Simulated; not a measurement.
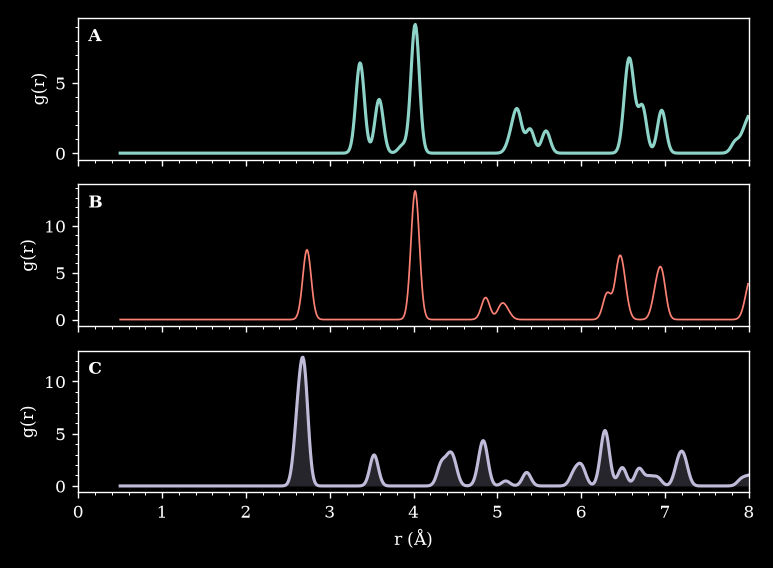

Calculated partial radial distribution functions of Te3Pt2, each distance broadened by a Gaussian of σ = 0.05 Å. Structure used: coordinates from a relaxation with DFT PBE+D3(BJ), scalar-relativistic, plane waves, PAW.

```cif
data_structure
_symmetry_space_group_name_H-M 'P 1'
_symmetry_Int_Tables_number 1
_cell_length_a 4.0204
_cell_length_b 4.0204
_cell_length_c 49.9659
_cell_angle_alpha 90.000
_cell_angle_beta 90.000
_cell_angle_gamma 120.000
_cell_volume 699.44
loop_
_atom_site_label
_atom_site_type_symbol
_atom_site_fract_x
_atom_site_fract_y
_atom_site_fract_z
_atom_site_occupancy
Te1 Te 0.33333 0.66667 0.80919 1
Te2 Te 0.00000 0.00000 0.85747 1
Te3 Te 0.33333 0.66667 0.70542 1
Te4 Te 0.00000 0.00000 0.96125 1
Te5 Te 0.33333 0.66667 0.91236 1
Te6 Te 0.00000 0.00000 0.75431 1
Pt1 Pt 0.66667 0.33333 0.68105 1
Pt2 Pt 0.66667 0.33333 0.98561 1
Pt3 Pt 0.66667 0.33333 0.78209 1
Pt4 Pt 0.66667 0.33333 0.88457 1
Te7 Te 0.00000 0.00000 0.14253 1
Te8 Te 0.66667 0.33333 0.19081 1
Te9 Te 0.00000 0.00000 0.03875 1
Te10 Te 0.66667 0.33333 0.29458 1
Te11 Te 0.00000 0.00000 0.24569 1
Te12 Te 0.66667 0.33333 0.08764 1
Pt5 Pt 0.33333 0.66667 0.01439 1
Pt6 Pt 0.33333 0.66667 0.31895 1
Pt7 Pt 0.33333 0.66667 0.11543 1
Pt8 Pt 0.33333 0.66667 0.21791 1
Te13 Te 0.66667 0.33333 0.47586 1
Te14 Te 0.33333 0.66667 0.52414 1
Te15 Te 0.66667 0.33333 0.37209 1
Te16 Te 0.33333 0.66667 0.62791 1
Te17 Te 0.66667 0.33333 0.57902 1
Te18 Te 0.33333 0.66667 0.42098 1
Pt9 Pt 0.00000 0.00000 0.34772 1
Pt10 Pt 0.00000 0.00000 0.65228 1
Pt11 Pt 0.00000 0.00000 0.44876 1
Pt12 Pt 0.00000 0.00000 0.55124 1
```

> The panels are unlabelled. Name the pair for each.

panel A is Te–Te (first distance 3.35–3.37 Å); panel B is Pt–Pt (first distance 2.73 Å); panel C is Te–Pt (first distance 2.62 Å).

> Give the first two coordination shells of each pair (distances closer than 0.12 Å counted as one shell; neighbours averaged over all atoms of the first element).

```csv
pair,first shell (Å),neighbours in it,second shell (Å),neighbours in the second
Te–Te,3.35–3.37,3 Te per Te,3.59,2
Pt–Pt,2.73,1.5 Pt per Pt,4.02,6
Te–Pt,2.62–2.70,3 Pt per Te,3.53,1
```

The PBE+D3(BJ) cell relaxation behind this (10 atoms in its input) took 19 min of wall time on 2 threads of Arm Neoverse V1, with a peak memory of 2.7 GiB. Launch command: `dft run input.yaml --threads 2 --pin off --max-ram 5120MiB --backend cpu --events-out ev --progress --plain --runs-dir out`. The host was shared, so the time is rough. The program was a development build.
